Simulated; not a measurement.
Consider Zr3S2.

Input

```
crystal:
  lattice:
    - [2.9025379727, 1.6757810799, 3.4877732718]
    - [-2.9025379727, 1.6757810799, 3.4877732718]
    - [0.0, -3.3515621597, 3.4877732718]
  atoms:
    - { symbol: Zr, position: [0.838727, 0.5, 0.161273] }
    - { symbol: Zr, position: [0.5, 0.161273, 0.838727] }
    - { symbol: Zr, position: [0.161273, 0.838727, 0.5] }
    - { symbol: S, position: [0.665023, 0.665023, 0.665023] }
    - { symbol: S, position: [0.334977, 0.334977, 0.334977] }
hamiltonian:
  xc: pbesol
  pseudopotentials: { kind: paw }
kpoints:
  mp_grid: { grid: [6, 6, 6] }
scf:
  occupations: { method: fermi_dirac, width: 0.05 }
output:
  forces: true
  stress: true
  eigenvalues: true
  write_density: true
  write_potential: true
  elf: true
  volumetric_format: npy
relax:
  f_tol: 0.01
  max_steps: 40
  cell: { stress_tol: 0.05, p_target: 10.0 }
```

Run with:

```sh
dft run input.yaml --threads 2 --pin off --max-ram 5632MiB --backend cpu --events-out ev --progress --plain --runs-dir out
```

Below, planes, directions and counts refer to the conventional cell (a = 5.58 Å, b = 5.58 Å, c = 10.14 Å, α = 90.00°, β = 90.00°, γ = 120.00°).

The fields are those of the run's last geometry, not of the input's.

Space group R32; a cell that goes back to a database of computed crystals (as listed there, or changed since), not necessarily the ambient phase; computed pressure about 10 GPa in this cell.

Theory: Kohn-Sham DFT of a periodic cell, PBEsol, built-in PAW.

### What will maps of the valence pseudo-density and electron localisation function show?

Zr–S (2.52 Å): the density is about 0.42 e/Å³ at the midpoint; the ELF peaks at about 0.85 in the valence shell of S, 0.8 Å from its nucleus, and is about 0.25 at the midpoint: no shared electron pair shows on this line.
The ELF has a maximum of about 0.80 in the space between the atoms, 2.5 Å from six Zr atoms, on no atom or two-centre bond.

### Metal or insulator at this level of theory?

It is gapless in this calculation (a metal or semimetal).

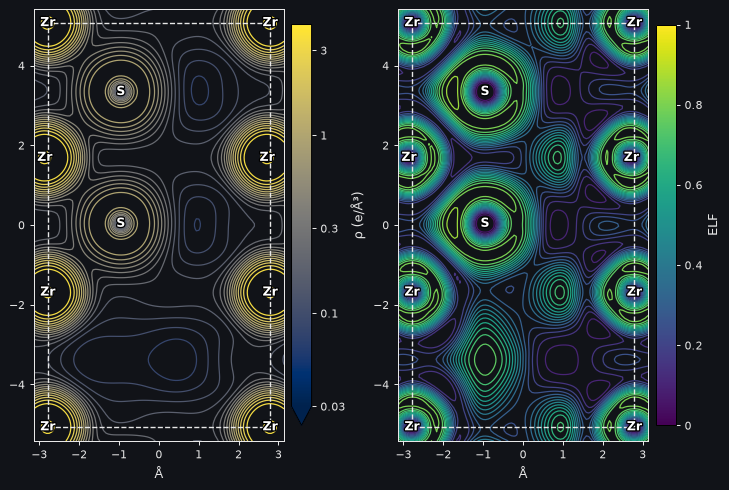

Computed valence pseudo-density and electron localisation function on the (100) plane of the conventional cell, in this order. 

Time and hardware: the PBEsol cell relaxation behind this (5 atoms in its input) took 1.7 min of wall time on 2 threads of Intel Xeon at 2.5 GHz (Skylake/Cascade Lake), with a peak memory of 0.42 GiB. The host was shared, so the time is rough. The program was a development build.
